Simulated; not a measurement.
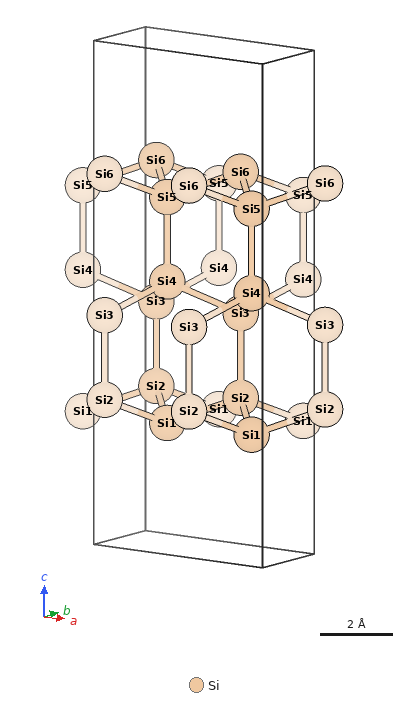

*The structure (ball-and-stick view of the 2 × 1 repeat of the cell, with the vacuum cut short, seen slightly off an axis; neighbours outside the cell are drawn fainter; atoms are numbered from 1 in the order of the input).*

Single-point calculation, with input and output: Si

Si (slab, 6 atoms in the cell), computed with DFT r2SCAN, scalar-relativistic, plane waves, PAW, no spin polarisation.

The structure derives from a Materials Project entry. It belongs to a series of runs on one base structure; here: (0 0 1) slab cut from the bulk. Figures and captions count atoms from 1; the log counts them from 0 in places.

### Input file
```yaml
crystal:
  lattice:
    - [3.8319083607, 0.0, 0.0]
    - [-1.9159541804, 3.3185299854, 0.0]
    - [0.0, 0.0, 22.1420418938]
  atoms:
    - { symbol: Si, position: [0.6666666667, 0.3333333333, 0.3387221484] }
    - { symbol: Si, position: [0.3333333333, 0.6666666667, 0.3748625361] }
    - { symbol: Si, position: [0.3333333333, 0.6666666667, 0.4819298062] }
    - { symbol: Si, position: [0.6666666667, 0.3333333333, 0.5180701938] }
    - { symbol: Si, position: [0.6666666667, 0.3333333333, 0.6251374639] }
    - { symbol: Si, position: [0.3333333333, 0.6666666667, 0.6612778516] }
basis:
  ecutwfc: 500
kpoints:
  mp_grid: { grid: [9, 9, 1] }
hamiltonian:
  xc: r2scan
scf:
  occupations: { method: gaussian, width: 0.05 }
output:
  forces: true
  stress: true
  eigenvalues: true
  write_density: true
  write_potential: true
  elf: true
  volumetric_format: npy
efield:
  axis: 3
  dipole_correction: true
  ramp_width: 0.04
```

Hardware: 1 thread of Intel Xeon @ 2.70GHz, 189 GiB of memory available, shared host.

Launched with:
```bash
dft run input.yaml --threads 1 --pin off --max-ram 2560MiB --backend cpu --events-out ev --progress --plain --runs-dir out
```

### Log
```
Engine: dft, x86_64-unknown-linux-gnu
Pseudopotentials: kind: paw
Pseudopotential: Si, paw, valence charge 4, recommended cutoff 500 eV (meta_gga), Si.paw
Functional definition: r2SCAN
  parameter k0 = 0.174
  parameter k1 = 0.065
  parameter a1 = 4.9479
  exchange = r2scan_x(k0 = k0, k1 = k1, a1 = a1)
  correlation = r2scan_c
Crystal: 6 atoms, lattice volume = 281.565 Å³
Basis set: ecut = 500 eV, 7047 PW (Γ), exchange–correlation on 120×120×648 points (64 copies of the dense FFT grid, shifted against one another)
Bands: 18, of which v1, the nominal top of the filled ones, is band 12 counted from 1 (11 counted from 0)
Symmetry: 6 space group operations
k-points: 12 of 81 (time reversal used)
Non-local potential: Si, projectors of the file, l = 0: 2, l = 1: 2, l = 2: 2
PAW form: soft (Blöchl's): semilocal exchange-correlation on the pseudo side does not see the compensation charge
PAW frozen core: Si, regenerated for the run's functional (the file was generated under x = pbe(κ = 0.804, μ = 0.2195149727645171), c = pbe(β = 0.06672455060314922))
PAW one-centre angular grid: Si, 302 points (default); XC on 160 Gauss nodes
Initial density: superposition of atomic densities (neutral atoms: chi_scale 0, normalization atom), corrected by the library's trained network
Initial wavefunctions: pseudopotential atomic-orbital guess
Functional: x = r2scan, c = r2scan; τ floored in thin density (d = 2e-4 eV/Å³)
SCF iter   1: F=—  HF=-3831.559065 eV  |F-HF|=—  |Δ(HF+E_count)|=         —  Δρ=3.92e-3  dr2=1.33e-1  dr2_τ=3.16e-2  ethr=1.77e-3  p=0.000 e·Å  D=6.20e-14 V/Å  ΔV_dip=-0.00 eV  dr2_dipole=4.39e-7  V_vac-E_F(+/−)=5.01/5.00 eV  ⟨swp⟩=9.2  Hψ=1686  notcnv=0  defer=2
efield: sawtooth ramp at fractional position 0.9800 (placed from the atoms, in the widest stretch of the axis that holds none; the zero of the levels goes with the place), width 0.0400; the density the first Hamiltonian is built on has a dipole p = 0.000 e·Å; the dipole correction subtracts the counter field D = 6.20e-14 V/Å, which shifts the + side's vacuum level by -0.00 eV against the − side's; the planar-averaged density in the ramp window peaks in size at 4.2e-5 e/Å³
preconditioner: auto → LDOS  [insulator: Δε(μ)=0.110 eV  Ē_g=7.827 eV  σ=0.050 eV  W_gap=0.75  n_scr=12 (ndim 8)  ℏωp=10.8 eV  f_vac=0.483  D(μ)=2.50/eV (n_scr^D=8)  ε∞_Penn≈2.9  β→1.0]
SCF iter   2: F=—  HF=-3831.579934 eV  |F-HF|=—  |Δ(HF+E_count)|=   2.09e-2  Δρ=1.57e-3  dr2=2.07e-2  dr2_τ=7.96e-5  ethr=5.54e-4  p=0.000 e·Å  D=4.25e-5 V/Å  ΔV_dip=-0.00 eV  dr2_dipole=9.11e-6  V_vac-E_F(+/−)=4.87/4.87 eV  ⟨swp⟩=3.1  Hψ=507  notcnv=0  defer=15
SCF iter   3: F=—  HF=-3831.577666 eV  |F-HF|=—  |Δ(HF+E_count)|=   2.27e-3  Δρ=6.81e-4  dr2=2.83e-3  dr2_τ=3.08e-5  ethr=8.64e-5  p=-0.000 e·Å  D=-6.23e-5 V/Å  ΔV_dip=0.00 eV  dr2_dipole=6.45e-5  V_vac-E_F(+/−)=4.85/4.85 eV  ⟨swp⟩=2.3  Hψ=378  notcnv=0  defer=15
SCF iter   4: F=—  HF=-3831.576812 eV  |F-HF|=—  |Δ(HF+E_count)|=   8.54e-4  Δρ=1.35e-4  dr2=2.79e-4  dr2_τ=4.83e-7  ethr=1.18e-5  p=0.000 e·Å  D=5.47e-5 V/Å  ΔV_dip=-0.00 eV  dr2_dipole=2.41e-5  V_vac-E_F(+/−)=4.84/4.84 eV  ⟨swp⟩=2.1  Hψ=326  notcnv=0  defer=15
SCF iter   5: F=—  HF=-3831.576818 eV  |F-HF|=—  |Δ(HF+E_count)|=   5.49e-6  Δρ=5.02e-5  dr2=7.43e-5  dr2_τ=1.10e-7  ethr=1.16e-6  p=-0.000 e·Å  D=-5.79e-5 V/Å  ΔV_dip=0.00 eV  dr2_dipole=4.44e-5  V_vac-E_F(+/−)=4.83/4.83 eV  ⟨swp⟩=2.2  Hψ=302  notcnv=0  defer=15
SCF iter   6: F=—  HF=-3831.576775 eV  |F-HF|=—  |Δ(HF+E_count)|=   4.26e-5  Δρ=1.63e-5  dr2=6.99e-6  dr2_τ=1.25e-8  ethr=3.10e-7  p=0.000 e·Å  D=1.96e-5 V/Å  ΔV_dip=-0.00 eV  dr2_dipole=4.02e-6  V_vac-E_F(+/−)=4.83/4.83 eV  ⟨swp⟩=1.2  Hψ=235  notcnv=0  defer=15
SCF iter   7: F=—  HF=-3831.576775 eV  |F-HF|=—  |Δ(HF+E_count)|=   1.90e-7  Δρ=3.87e-6  dr2=1.70e-7  dr2_τ=3.63e-10  ethr=2.91e-8  p=0.000 e·Å  D=3.25e-6 V/Å  ΔV_dip=-0.00 eV  dr2_dipole=7.80e-8  V_vac-E_F(+/−)=4.83/4.83 eV  ⟨swp⟩=1.5  Hψ=237  notcnv=0  defer=15
SCF iter   8: F=-3831.576776 eV  HF=-3831.576776 eV  |F-HF|=3.00e-9  |Δ(HF+E_count)|=   1.06e-7  Δρ=1.06e-6  dr2=4.99e-9  dr2_τ=6.53e-11  ethr=4.17e-10  p=0.000 e·Å  D=4.97e-7 V/Å  ΔV_dip=-0.00 eV  dr2_dipole=6.65e-10  V_vac-E_F(+/−)=4.83/4.83 eV  ⟨swp⟩=18.8  Hψ=2025  notcnv=0
SCF 1 converged in 8 iterations: F = -3831.576776 eV  dr2 = 4.99e-9
  greatest PAW one-centre occupation: 0.674 electrons in one spin orbital (limit 2), on the Si atom at site 5 (counted from 0), in its partial waves of l = 0
```

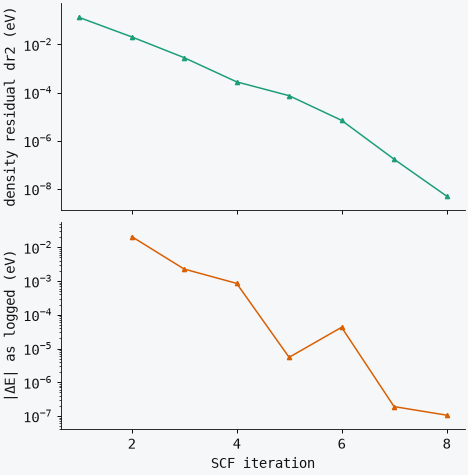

*Convergence of the self-consistent field: density residual dr2 and size of the energy change against the SCF iteration.*

The residual falls at every step.

```
WARN: The output density's exchange-correlation potential varies sharply where the density is thin. Do not read a vacuum level from v_tot or v_xc, or from such a field of the output density. On a cell that repeats whose density bears no net charge and no dipole along the vacuum's axis use v_es (v_loc + v_h of the components); under efield.dipole_correction with no amplitude use v_es + v_field, which holds any external_charges[].barrier, or the levels of the report's work_function block, which leave it out; under a non-zero efield.amplitude the vacuum is tilted and has no level; on a cell that repeats and bears such a dipole with no correction it is tilted too, and efield.dipole_correction with no amplitude gives each side of its ramp a level where efield: is served; in a cell that repeats whose density bears a net charge (total_charge, or a fill off its count) it is curved and has none; of a slab under crystal.periodic whose density bears no net charge use v_es, which has a level on each side, short of where the two are joined; of another it falls or rises all the way out and has none; of a slab beside external_charges read slab_vacuum_level instead, which it has where they leave it neutral. The grid or the basis barely resolves most such structure, and the values can differ between equally converged runs; as a rule a tighter scf.convergence.dr2_threshold does not remove it. Where the density itself ripples (under the LDA too) a higher basis.ecutwfc lessens it. The files hold the spikes' plane waves up to the density's cutoff. Files: v_tot_of_output_density and the like, and their columns of v_z.tsv (output.write_potential); v_xc_of_output_density and the like, and their columns of v_comp_z.tsv (output.write_potential_components). Measured: with its Gaussian average of σ = 0.25 Å subtracted twice, the exchange-correlation potential is over 0.1 eV at 1537 of the grid points where the equally averaged density (valence and model cores) is under 1e-3 e/Å³, and 0.425 eV at the most among them, at an averaged density of 7.5e-9 e/Å³. The input density's (outcome.potential() and, of a run that writes arrays, v_tot and v_xc) is over 0.1 eV, so measured, at 2063 points of its own thin density, 0.350 eV at the most. See output.write_potential in the manual, Limitations
SCF converged after 8 iterations
Free energy (F): -3831.576776 eV
Harris-Foulkes:  -3831.576776 eV  (|F-HF|=3.00e-9)
Internal energy: -3831.573558 eV  (E = F + TS)
E sigma→0 (E₀):  -3831.575167 eV
Entropy (-TS):   -0.003217 eV (-0.536 meV/atom)
Fermi energy:    -0.147682 eV
Dipole field:    D = -0.000029 V/Å  (p = -0.000045 e·Å, saw-weighted, corrected)
Work function:   Φ+ = 4.8325 eV   Φ− = 4.8319 eV
Levels:          The Fermi level and band energies are counted from a zero that moves with the ramp; work functions are not
--- Per-component energies (eV) ---
  E_band       = -124.117654
  E_kinetic    = 237.633546
  E_local      = -5258.562552  (includes V_loc(G=0)·N_el)
  E_nonlocal   = 150.133975
  E_hartree    = 2521.665058
  E_xc         = -305.940549
  E_vxc        = -294.648971  (∫ρ·V_xc dr)
  E_paw        = -3116.127134  (= ΣΔE_a)
  E_vpaw       = -14.013986  (= ΣTr[D̂ρ^β])
  E_aug_tail   = 0.000027  (compensation charges beyond the density's cutoff)
  E_vtau       = 12.012097  (kinetic-family band-sum trace: ∫τ·v_τ [+ j·A + Jᵃ·Aᵃ] dr)
  E_efield     = 0.000000  (sawtooth field / dipole correction)
  E_vefield    = 0.000000  (∫n·V_field dr)
  E_ewald      = 1940.082668
  E_core_change = -0.458598  (= ΣΔE_core)
  E_smearing   = -0.003217  (= −TS)
  E_closure    = 0.000000  (closes the sum)
  Σ components = -3831.576776   (vs F -3831.576776, Δ=0.00e0)
--- Forces (eV/Å), atoms counted from 1 ---
  atom   1  Si     0.00000000     0.00000000     0.65277336
  atom   2  Si     0.00000000    -0.00000000    -0.70622189
  atom   3  Si     0.00000000    -0.00000000     0.28225780
  atom   4  Si     0.00000000     0.00000000    -0.28225720
  atom   5  Si    -0.00000000     0.00000000     0.70620634
  atom   6  Si    -0.00000000    -0.00000000    -0.65275290
  max |Σ_I F_I| component: 5.52e-6 eV/Å
--- Stress (GPa, compression-positive) ---
       -0.233745       0.000000      -0.000000
        0.000000      -0.233745      -0.000000
       -0.000000      -0.000000      -0.554412
  P = ⅓ Tr σ = -0.3406 GPa (-3.406 kbar)
--- Band table (eV; the first three rows and the last of 12) ---
  k-point 0: bands = ["-12.3859", "-11.5239", "-10.6127", "-6.3896", "-4.0368", "-1.2930", "-1.2930", "-0.9510", "-0.6515", "-0.6515", "-0.1007", "-0.1007", "0.6404", "1.7835", "2.6557", "2.6557", "2.9266", "3.5358"]
  k-point 1: bands = ["-12.2351", "-11.3725", "-10.4581", "-6.3197", "-4.0067", "-2.3589", "-1.6430", "-1.5841", "-1.2949", "-0.9338", "-0.6394", "-0.3751", "0.6055", "2.1241", "3.0061", "3.1375", "3.1493", "3.7814"]
  k-point 2: bands = ["-11.7907", "-10.9267", "-10.0007", "-6.2701", "-4.3791", "-3.8473", "-3.0283", "-2.7328", "-2.1379", "-1.4769", "-0.9069", "-0.3840", "0.1358", "1.7537", "2.3743", "3.2297", "4.0166", "4.2034"]
  k-point 11: bands = ["-9.2036", "-9.2036", "-7.8464", "-7.8464", "-7.0390", "-7.0389", "-5.0416", "-4.3180", "-3.6440", "-2.8869", "-2.8869", "-0.2666", "-0.2666", "1.9412", "3.5698", "3.5698", "3.9428", "6.1274"]
```

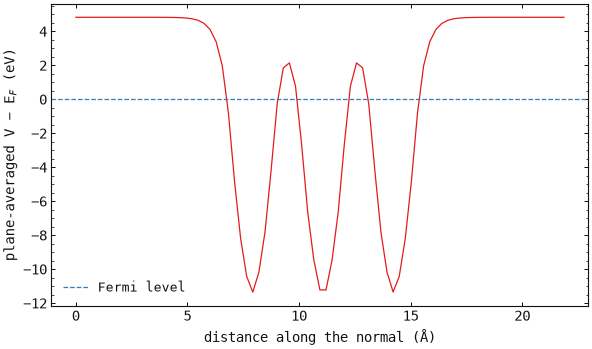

*Plane average of the electrostatic potential energy of an electron across the cell, from the Fermi level.*

The vacuum level lies 4.83 eV above the Fermi level.

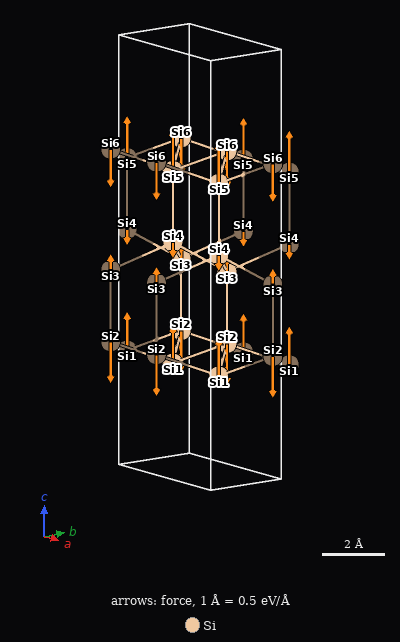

*Forces on the atoms as orange arrows (ball-and-stick view of the 2 × 1 repeat of the cell, with the vacuum cut short, seen slightly off an axis; neighbours outside the cell are drawn fainter; atoms are numbered from 1 in the order of the input).*

The largest act on Si2, Si5 (0.71 eV/Å); Si1, Si6 (0.65 eV/Å); Si3, Si4 (0.28 eV/Å). The geometry is not a stationary point of this energy.

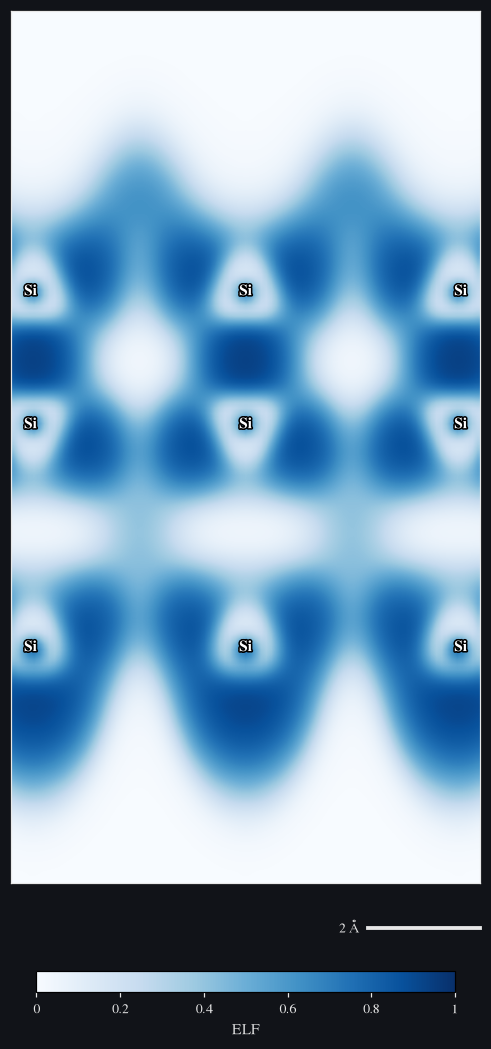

*Electron localisation function on the (11̄0) plane of the calculation cell, a cut from vacuum to vacuum.*

Si–Si (2.37 Å): the ELF peaks at about 0.95 between the atoms, as expected for localised, shared-pair bonding. The fields are those of the smooth PAW valence density.

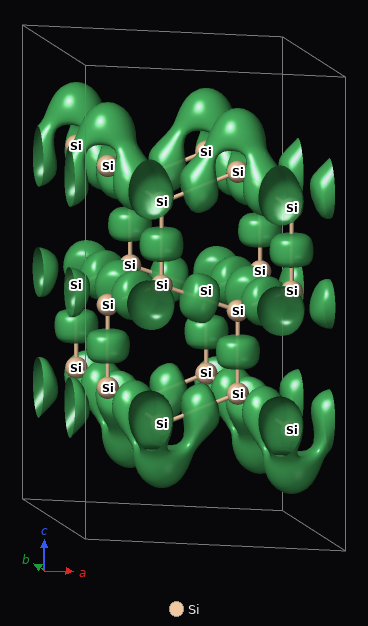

*Isosurface of the electron localisation function at 0.8 (green), seen slightly off an axis. Only the valence region is drawn (cores and ρ < 0.01 e/Å³ removed). Sticks mark near contacts.*

Counts are for one cell; the picture repeats the cell along the surface. Profiles from the grid: Si–Si (2.35 Å): the ELF peaks at about 0.95 between the atoms (a covalent bond).

### Key numbers

| quantity | value |
| --- | --- |
| outcome | converged |
| electrons treated | 24 |
| free energy | −3831.5768 eV |
| work function, top face | 4.83 eV |
| work function, bottom face | 4.83 eV |
| Fermi energy | −0.148 eV |
| gap on the k-point mesh | none (metallic) |
| work function (upper face) | 4.83 eV |
| largest force (length of the vector) | 0.706 eV/Å |
| wall time | 26 s |
| peak memory | 0.98 GiB |

### Remarks

The program warns: the exchange-correlation potential is rough where the density is thin.
